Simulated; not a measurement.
Run report: Ga₁₅PbO₂₄, geometry relaxation (part 1 of 4)

The run: geometry relaxation of Ga₁₅PbO₂₄ (defect cell, 40 atoms in the cell). Method and program: DFT PBE, scalar-relativistic, plane waves, PAW, spin-polarised.

The structure derives from a Materials Project entry. It belongs to a series of runs on one base structure; here: Pb_Ga, charge +0, atoms relaxed at the host's cell.

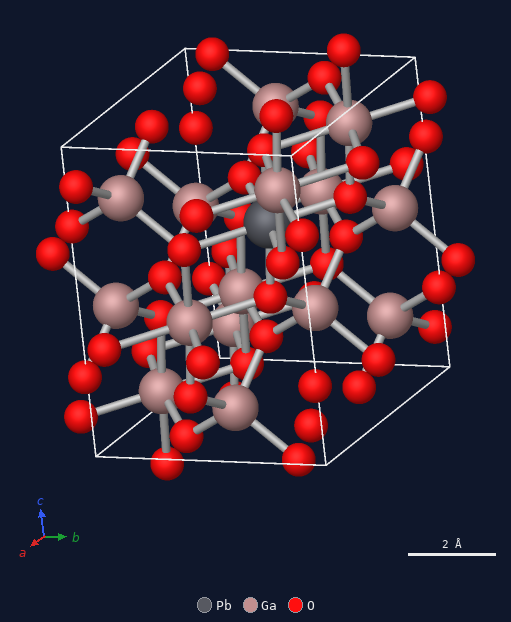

*The structure as given in the input (ball-and-stick view of the cell of the calculation, seen slightly off an axis; bonded neighbours outside the cell are drawn too).*

Key numbers

- outcome: converged
- electrons treated: 353
- free energy: −82279.9787 eV
- Fermi energy: 10.047 eV
- gap on the k-point mesh: none (metallic)
- net moment of the cell: 0.00 μB
- integrated absolute moment: 0.00 μB
- final volume: 438.55 Å³
- largest force (length of the vector) at the end: 0.019 eV/Å
- hardware: 8 threads of Arm Neoverse V1, 24 GiB of memory available, shared host
- wall time: 3.2 min (CPU time 25 min)
- peak memory: 3.7 GiB

The program warns: starting moments were lost or changed. Spin–orbit coupling is left out, which matters for Pb.

The input
```yaml
crystal:
  lattice:
    - [-4.8290928131, -1.5416333309, -5.7151521872]
    - [-6.2270641294, 4.6248999927, -0.0062291728]
    - [1.3979713164, 6.1665333236, -5.7089230144]
  atoms:
    - { symbol: Pb, position: [0.6509655917, 0.6660406981, 0.6632108743], spin: 0.143 }
    - { symbol: Ga, position: [0.9009655917, 0.4160406981, 0.4132108743] }
    - { symbol: Ga, position: [0.1509655917, 0.1660406981, 0.1632108743] }
    - { symbol: Ga, position: [0.4009655917, 0.9160406981, 0.9132108743] }
    - { symbol: Ga, position: [0.5990344083, 0.0839593019, 0.0867891257] }
    - { symbol: Ga, position: [0.8490344083, 0.8339593019, 0.8367891257] }
    - { symbol: Ga, position: [0.0990344083, 0.5839593019, 0.5867891257] }
    - { symbol: Ga, position: [0.3490344083, 0.3339593019, 0.3367891257] }
    - { symbol: Ga, position: [0.4648084135, 0.7150436827, 0.3299193413] }
    - { symbol: Ga, position: [0.7148084135, 0.4650436827, 0.0799193413] }
    - { symbol: Ga, position: [0.9648084135, 0.2150436827, 0.8299193413] }
    - { symbol: Ga, position: [0.2148084135, 0.9650436827, 0.5799193413] }
    - { symbol: Ga, position: [0.7851915865, 0.0349563173, 0.4200806587] }
    - { symbol: Ga, position: [0.0351915865, 0.7849563173, 0.1700806587] }
    - { symbol: Ga, position: [0.2851915865, 0.5349563173, 0.9200806587] }
    - { symbol: Ga, position: [0.5351915865, 0.2849563173, 0.6700806587] }
    - { symbol: O, position: [0.5003632182, 0.4916869247, 0.756325611], spin: 0.143 }
    - { symbol: O, position: [0.7503632182, 0.2416869247, 0.506325611] }
    - { symbol: O, position: [0.0003632182, 0.9916869247, 0.256325611] }
    - { symbol: O, position: [0.2503632182, 0.7416869247, 0.006325611] }
    - { symbol: O, position: [0.7496367818, 0.2583130753, 0.993674389] }
    - { symbol: O, position: [0.9996367818, 0.0083130753, 0.743674389] }
    - { symbol: O, position: [0.2496367818, 0.7583130753, 0.493674389] }
    - { symbol: O, position: [0.4996367818, 0.5083130753, 0.243674389] }
    - { symbol: O, position: [0.412440261, 0.9349517818, 0.1518962289] }
    - { symbol: O, position: [0.662440261, 0.6849517818, 0.9018962289], spin: 0.143 }
    - { symbol: O, position: [0.912440261, 0.4349517818, 0.6518962289], spin: 0.143 }
    - { symbol: O, position: [0.162440261, 0.1849517818, 0.4018962289] }
    - { symbol: O, position: [0.837559739, 0.8150482182, 0.5981037711], spin: 0.143 }
    - { symbol: O, position: [0.087559739, 0.5650482182, 0.3481037711] }
    - { symbol: O, position: [0.337559739, 0.3150482182, 0.0981037711] }
    - { symbol: O, position: [0.587559739, 0.0650482182, 0.8481037711] }
    - { symbol: O, position: [0.0727681825, 0.6002148098, 0.8180309383] }
    - { symbol: O, position: [0.3227681825, 0.3502148098, 0.5680309383] }
    - { symbol: O, position: [0.5727681825, 0.1002148098, 0.3180309383] }
    - { symbol: O, position: [0.8227681825, 0.8502148098, 0.0680309383] }
    - { symbol: O, position: [0.1772318175, 0.1497851902, 0.9319690617] }
    - { symbol: O, position: [0.4272318175, 0.8997851902, 0.6819690617], spin: 0.143 }
    - { symbol: O, position: [0.6772318175, 0.6497851902, 0.4319690617], spin: 0.143 }
    - { symbol: O, position: [0.9272318175, 0.3997851902, 0.1819690617] }
  host:
    lattice:
      - [6.2270641294, -1.5416333309, 0.0062291728]
      - [6.2270641294, 1.5416333309, 0.0062291728]
      - [-1.3979713164, 0.0, 5.7089230144]
    atoms:
      - { symbol: Ga, position: [0.3414968551, 0.3414968551, 0.685823534] }
      - { symbol: Ga, position: [0.6585031449, 0.6585031449, 0.314176466] }
      - { symbol: Ga, position: [0.9100739519, 0.9100739519, 0.2052722452] }
      - { symbol: Ga, position: [0.0899260481, 0.0899260481, 0.7947277548] }
      - { symbol: O, position: [0.5039749286, 0.5039749286, 0.7433111707] }
      - { symbol: O, position: [0.4960250714, 0.4960250714, 0.2566888293] }
      - { symbol: O, position: [0.8263039786, 0.8263039786, 0.4356635101] }
      - { symbol: O, position: [0.1736960214, 0.1736960214, 0.5643364899] }
      - { symbol: O, position: [0.1635085038, 0.1635085038, 0.1092008792] }
      - { symbol: O, position: [0.8364914962, 0.8364914962, 0.8907991208] }
basis:
  ecutwfc: 420
  xc_grid: 2
kpoints:
  mp_grid: { grid: [2, 2, 2], shift: [0.5, 0.5, 0.5] }
hamiltonian:
  xc: pbe
scf:
  occupations: { method: gaussian, width: 0.02 }
  lower_state_search: "off"
output:
  forces: true
  stress: false
  eigenvalues: true
  populations: true
  charged_corrections:
    defect_position: [0.65096559, 0.6660407, 0.66321087]
    epsilon:
      - [11.4967, 0.0, -0.5625]
      - [0.0, 11.6406, 0.0]
      - [-0.5625, 0.0, 13.7955]
  write_density: true
  write_potential: true
  elf: true
  volumetric_format: npy
magnetization:
  spin_polarized: true
relax:
  adjacent_minimum: "off"
  f_tol: 0.03
  max_steps: 40
```

Run as:
```bash
dft run input.yaml --threads 8 --pin off --max-ram 16384MiB --backend cpu --events-out ev --progress --plain --runs-dir out
```

What the program printed
```
Engine: dft, aarch64-unknown-linux-gnu
Pseudopotentials: kind: paw
Pseudopotential: Pb, paw, valence charge 14, recommended cutoff 420 eV (normal), Pb.paw
Pseudopotential: Ga, paw, valence charge 13, recommended cutoff 420 eV (normal), Ga.paw
Pseudopotential: O, paw, valence charge 6, recommended cutoff 420 eV (normal), O.paw
Functional definition: PBE
  parameter kappa = 0.804
  parameter beta = 0.06672455060314922
  exchange = pbe_x(kappa = kappa, mu = beta*pi^2/3)
  correlation = pbe_c(beta = beta)
Crystal: 40 atoms, lattice volume = 438.546 Å³
Basis set: ecut = 420 eV, 8573 PW (Γ), exchange–correlation on 108×108×120 points (8 copies of the dense FFT grid, shifted against one another)
Bands: 218, of which v1, the nominal top of the filled ones, is band 177 counted from 1 (176 counted from 0)
Symmetry: 1 space group operations
Space group: P1 (ITA 1), of the structure as read, at distance tolerance 7.6e-5 Å
Magnetic group: BNS 1.1 (UNI 1), of the structure as read, at distance tolerance 7.6e-5 Å
k-points: 4 of 8 (time reversal used)
Non-local potential: Pb, projectors of the file, l = 0: 2, l = 1: 2, l = 2: 2, l = 3: 2
Non-local potential: Ga, projectors of the file, l = 0: 2, l = 1: 2, l = 2: 3, l = 3: 1
Non-local potential: O, projectors of the file, l = 0: 2, l = 1: 2, l = 2: 1
PAW form: soft (Blöchl's): semilocal exchange-correlation on the pseudo side does not see the compensation charge
PAW one-centre angular grid: Pb, 590 points (default); XC on 64 Gauss nodes
PAW one-centre angular grid: Ga, 590 points (default); XC on 64 Gauss nodes
PAW one-centre angular grid: O, 110 points (default); XC on 64 Gauss nodes
Initial density: superposition of atomic densities (chi_scale 0.1, normalization cell, long waves kept (reshape's long-wave potential 0.16 eV rms))
Starting moments: Σ|m| = 1.001 μB on 7 of 40 sites
Initial wavefunctions: pseudopotential atomic-orbital guess
Functional: x = pbe(κ = 0.804, μ = 0.2195149727645171), c = pbe(β = 0.06672455060314922)
SCF iter   1: F=—  HF=-82287.731200 eV  |F-HF|=—  |Δ(HF+E_count)|=         —  Δρ=5.42e-2 (↑5.31e-2 ↓5.42e-2)  dr2=2.92e1  dr2_m=8.93e-2  M=0.000 μB ∫|m|=0.207 μB  β_m=0.30  ethr=3.10e-3  ⟨swp⟩=6.0  Hψ=6417  notcnv=0  defer=20
preconditioner: auto → Resta (q_TF=auto, 2.631 Å⁻¹)  ε∞=4.2  [insulator: Δε(μ)=0.229 eV  Ē_g=18.654 eV  σ=0.020 eV  W_gap=1.00  n_scr=130 (ndim 8)  ℏωp=33.3 eV  f_vac=0.000  D(μ)=0.00/eV (n_scr^D=0)  ε∞_Penn≈4.2]
spin=Collinear: Resta preconditioning applied to the charge; magnetization (m = ρ↑ − ρ↓) channel mixes plain (no charge-response kernel on spin).
SCF iter   2: F=—  HF=-82281.641409 eV  |F-HF|=—  |Δ(HF+E_count)|=    6.09e0  Δρ=3.48e-2 (↑3.42e-2 ↓3.48e-2)  dr2=1.18e1  dr2_m=4.88e-2  M=0.000 μB ∫|m|=0.160 μB  β_m=0.30  ethr=3.10e-3  ⟨swp⟩=4.0  Hψ=3439  notcnv=0  defer=286
SCF iter   3: F=—  HF=-82277.946710 eV  |F-HF|=—  |Δ(HF+E_count)|=    3.69e0  Δρ=1.13e-2 (↑1.13e-2 ↓1.09e-2)  dr2=1.12e0  dr2_m=2.69e-2  M=0.000 μB ∫|m|=0.124 μB  β_m=0.30  ethr=3.10e-3  ⟨swp⟩=4.9  Hψ=2999  notcnv=0  defer=286
SCF iter   4: F=—  HF=-82277.521226 eV  |F-HF|=—  |Δ(HF+E_count)|=   4.25e-1  Δρ=3.91e-3 (↑3.91e-3 ↓3.38e-3)  dr2=9.55e-2  dr2_m=1.49e-2  M=0.000 μB ∫|m|=0.096 μB  β_m=0.30  ethr=3.16e-4  ⟨swp⟩=3.0  Hψ=3272  notcnv=0  defer=286
SCF iter   5: F=—  HF=-82277.583121 eV  |F-HF|=—  |Δ(HF+E_count)|=   6.19e-2  Δρ=2.71e-3 (↑2.67e-3 ↓2.71e-3)  dr2=4.49e-2  dr2_m=8.36e-3  M=0.000 μB ∫|m|=0.074 μB  β_m=0.30  ethr=2.70e-5  ⟨swp⟩=2.5  Hψ=2738  notcnv=0  defer=286
SCF iter   6: F=—  HF=-82277.620638 eV  |F-HF|=—  |Δ(HF+E_count)|=   3.75e-2  Δρ=1.47e-3 (↑1.21e-3 ↓1.47e-3)  dr2=8.12e-3  dr2_m=4.70e-3  M=0.000 μB ∫|m|=0.058 μB  β_m=0.30  ethr=1.27e-5  ⟨swp⟩=2.6  Hψ=2733  notcnv=0  defer=286
SCF iter   7: F=—  HF=-82277.624504 eV  |F-HF|=—  |Δ(HF+E_count)|=   3.87e-3  Δρ=8.74e-4 (↑8.54e-4 ↓8.74e-4)  dr2=7.95e-4  dr2_m=2.67e-3  M=0.000 μB ∫|m|=0.046 μB  β_m=0.30  ethr=2.30e-6  ⟨swp⟩=2.6  Hψ=2991  notcnv=0  defer=286
Mixer restart at iter 7: flushing history
spin-set hold released at iteration 7 (site moments contracting): the magnetisation degrees of freedom join the quasi-Newton model from the next iteration; the mixer history was flushed
SCF iter   8: F=—  HF=-82277.625829 eV  |F-HF|=—  |Δ(HF+E_count)|=   1.32e-3  Δρ=6.64e-4 (↑6.38e-4 ↓6.64e-4)  dr2=3.75e-4  dr2_m=1.53e-3  M=0.000 μB ∫|m|=0.036 μB  β_m=0.65  ethr=2.25e-7  ⟨swp⟩=2.0  Hψ=2669  notcnv=0  defer=286
SCF iter   9: F=—  HF=-82277.627707 eV  |F-HF|=—  |Δ(HF+E_count)|=   1.88e-3  Δρ=1.58e-4 (↑1.58e-4 ↓1.20e-4)  dr2=2.22e-4  dr2_m=1.46e-5  M=0.000 μB ∫|m|=0.006 μB  β_m=0.59  ethr=1.06e-7  ⟨swp⟩=2.9  Hψ=3045  notcnv=0  defer=286
iter 10 did not close the SCF: its close was put off for a magnetic moment that had not settled (scf_convergence_deferred on its scf_iter line)
SCF iter  10: F=-82277.627681 eV  HF=-82277.627674 eV  |F-HF|=7.56e-6  |Δ(HF+E_count)|=   3.35e-5  Δρ=3.72e-5 (↑3.60e-5 ↓3.72e-5)  dr2=1.26e-5  dr2_m=2.55e-6  M=0.000 μB ∫|m|=0.003 μB  β_m=0.69  ethr=6.37e-9  ⟨swp⟩=22.1  Hψ=22017  notcnv=0
iter 11 did not close the SCF: its close was put off for a magnetic moment that had not settled (scf_convergence_deferred on its scf_iter line)
SCF iter  11: F=-82277.627685 eV  HF=-82277.627683 eV  |F-HF|=2.11e-6  |Δ(HF+E_count)|=   9.47e-6  Δρ=1.44e-5 (↑1.44e-5 ↓1.40e-5)  dr2=2.23e-6  dr2_m=2.40e-7  M=0.000 μB ∫|m|=0.001 μB  β_m=0.82  ethr=3.56e-9  ⟨swp⟩=10.6  Hψ=14515  notcnv=0
SCF iter  12: F=-82277.627686 eV  HF=-82277.627686 eV  |F-HF|=2.93e-7  |Δ(HF+E_count)|=   2.86e-6  Δρ=7.42e-6 (↑7.42e-6 ↓7.11e-6)  dr2=8.23e-7  dr2_m=1.27e-8  M=0.000 μB ∫|m|=0.000 μB  ethr=6.31e-10  ⟨swp⟩=9.8  Hψ=13750  notcnv=0
WARN: the starting moments were not kept: the SCF closed with an absolute magnetisation of 1.8e-4 μB, where they sum to 1.001 μB in size (7 sites). That is at most 0.1 of that sum. Measured as dr2_m measures the in/out step, that magnetisation stands 2.4e-9 eV from none, at or under the dr2_threshold of 2.3e-5 eV: it is no larger than a step whose dr2_m would equal this threshold. The system may hold no moment; this SCF shows only that its start led to no more than that. To try another start: raise the starting moments (crystal.atoms[].spin, magnetization.per_species, magnetization.initial_magnetization, or on a non-collinear deck that types none of these the spinor_matrix: blocks that start its atoms; where the total moment is fixed, keep their sum and leave initial_magnetization as it is; typed ones take the place of any that the run laid by itself, positive ones on a crystal's lanthanoids without a Hubbard term where scf.initial_density.shell_occupations: [] is typed) or, if the notice of its spin-set hold's release reads "site moments contracting" or "site moments show no strong build", lengthen the hold (scf.mixing.spin_hold: { on: { confirm: 4 } }). Each may lead to a state that holds a moment. A second SCF, from the converged charge density, with the starting moments and any scf.initial_density.shell_occupations laid on it anew, would have followed, and was not run: the deck does not ask for one (magnetization.retry_lost_moments is false, the default). To let it run, set magnetization.retry_lost_moments: true and run the deck again, where that key's refused combinations let it; where memory then withholds it, that run's warning says so.
SCF 1 converged in 12 iterations: F = -82277.627686 eV  dr2 = 8.23e-7
  greatest PAW one-centre occupation: 0.998 electrons in one spin orbital (limit 2), on the Ga atom at site 3 (counted from 0), in its partial waves of l = 2
relax step   1: F+E_penalty+E_count = -82277.62768589 eV  Δ(F+E_penalty+E_count) = +0.000e0 eV  max|allowed force component| = 3.737e0 eV/Å  Δτ_max = 0.0000 Å  (12 SCF iters, dr2 threshold 2.25e-5 eV, accepted)
Initial density: handed on by an earlier stage of this run
Starting moments: Σ|m| = 1.001 μB on 7 of 40 sites; this step starts from the density that it was given
Initial wavefunctions: those handed on with the density
iter 1 solved again at ethr=1.54e-4 eV; its pass at ethr=3.10e-3 eV (dr2=5.44e-1 eV) is discarded
SCF iter   1: F=—  HF=-82279.626188 eV  |F-HF|=—  |Δ(HF+E_count)|=         —  Δρ=9.42e-3 (↑9.42e-3 ↓9.40e-3)  dr2=5.44e-1  dr2_m=6.46e-3  M=-0.000 μB ∫|m|=0.034 μB  β_m=0.30  ethr=1.54e-4  ⟨swp⟩=1.0  Hψ=8123  notcnv=0  defer=282
preconditioner: auto → Resta (q_TF=auto, 2.631 Å⁻¹)  ε∞=4.6  [insulator: Δε(μ)=0.111 eV  Ē_g=17.591 eV  σ=0.020 eV  W_gap=1.00  n_scr=130 (ndim 8)  ℏωp=33.3 eV  f_vac=0.013  D(μ)=0.01/eV (n_scr^D=0)  ε∞_Penn≈4.6]
spin=Collinear: Resta preconditioning applied to the charge; magnetization (m = ρ↑ − ρ↓) channel mixes plain (no charge-response kernel on spin).
SCF iter   2: F=—  HF=-82279.552981 eV  |F-HF|=—  |Δ(HF+E_count)|=   7.32e-2  Δρ=6.68e-3 (↑6.68e-3 ↓6.68e-3)  dr2=2.84e-1  dr2_m=3.47e-3  M=-0.000 μB ∫|m|=0.027 μB  β_m=0.65  ethr=1.54e-4  ⟨swp⟩=2.0  Hψ=1508  notcnv=0  defer=282
SCF iter   3: F=—  HF=-82279.505166 eV  |F-HF|=—  |Δ(HF+E_count)|=   4.78e-2  Δρ=7.37e-4 (↑7.37e-4 ↓7.11e-4)  dr2=8.82e-3  dr2_m=3.69e-5  M=-0.000 μB ∫|m|=0.003 μB  β_m=0.73  ethr=8.04e-5  ⟨swp⟩=3.2  Hψ=2802  notcnv=0  defer=284
SCF iter   4: F=—  HF=-82279.505893 eV  |F-HF|=—  |Δ(HF+E_count)|=   7.27e-4  Δρ=4.05e-4 (↑4.05e-4 ↓3.99e-4)  dr2=2.88e-3  dr2_m=5.86e-6  M=-0.000 μB ∫|m|=0.001 μB  β_m=0.81  ethr=2.50e-6  ⟨swp⟩=2.0  Hψ=3263  notcnv=0  defer=284
SCF iter   5: F=—  HF=-82279.505656 eV  |F-HF|=—  |Δ(HF+E_count)|=   2.37e-4  Δρ=1.63e-4 (↑1.62e-4 ↓1.63e-4)  dr2=4.89e-4  dr2_m=3.07e-7  M=-0.000 μB ∫|m|=0.000 μB  β_m=0.76  ethr=8.16e-7  ⟨swp⟩=2.2  Hψ=3002  notcnv=0  defer=284
SCF iter   6: F=—  HF=-82279.505629 eV  |F-HF|=—  |Δ(HF+E_count)|=   2.71e-5  Δρ=8.76e-5 (↑8.76e-5 ↓8.72e-5)  dr2=1.16e-4  dr2_m=3.79e-9  M=-0.000 μB ∫|m|=0.000 μB  β_m=0.71  ethr=1.39e-7  ⟨swp⟩=2.0  Hψ=2844  notcnv=0  defer=284
SCF iter   7: F=-82279.505611 eV  HF=-82279.505613 eV  |F-HF|=1.87e-6  |Δ(HF+E_count)|=   1.58e-5  Δρ=2.52e-5 (↑2.52e-5 ↓2.51e-5)  dr2=1.42e-5  dr2_m=1.32e-8  M=0.000 μB ∫|m|=0.000 μB  ethr=2.83e-8  ⟨swp⟩=18.5  Hψ=17046  notcnv=0
the starting moments were not kept: the SCF closed with an absolute magnetisation of 6.0e-5 μB, where they sum to 1.001 μB in size (7 sites). That is at most 0.1 of that sum. Measured as dr2_m measures the in/out step, that magnetisation stands 3.4e-10 eV from none, at or under the dr2_threshold of 1.0e-4 eV: it is no larger than a step whose dr2_m would equal this threshold.
SCF 2 converged in 7 iterations: F = -82279.505611 eV  dr2 = 1.42e-5
[... from here on the iterations of each SCF are left out, up to the last one ...]
relax step   2: F+E_penalty+E_count = -82279.50561086 eV  Δ(F+E_penalty+E_count) = -1.878e0 eV  max|allowed force component| = 1.367e0 eV/Å  Δτ_max = 0.1597 Å  (7 SCF iters, dr2 threshold 1.00e-4 eV, accepted)
preconditioner: auto → Resta (q_TF=auto, 2.631 Å⁻¹)  ε∞=4.6  [insulator: Δε(μ)=0.048 eV  Ē_g=17.562 eV  σ=0.020 eV  W_gap=0.91  n_scr=130 (ndim 8)  ℏωp=33.3 eV  f_vac=0.015  D(μ)=4.81/eV (n_scr^D=18)  ε∞_Penn≈4.6]
spin=Collinear: Resta preconditioning applied to the charge; magnetization (m = ρ↑ − ρ↓) channel mixes plain (no charge-response kernel on spin).
the starting moments were not kept: the SCF closed with an absolute magnetisation of 1.5e-3 μB, where they sum to 1.001 μB in size (7 sites). That is at most 0.1 of that sum. Measured as dr2_m measures the in/out step, that magnetisation stands 4.0e-7 eV from none, at or under the dr2_threshold of 1.0e-4 eV: it is no larger than a step whose dr2_m would equal this threshold.
SCF 3 converged in 8 iterations: F = -82279.831074 eV  dr2 = 2.65e-6
```
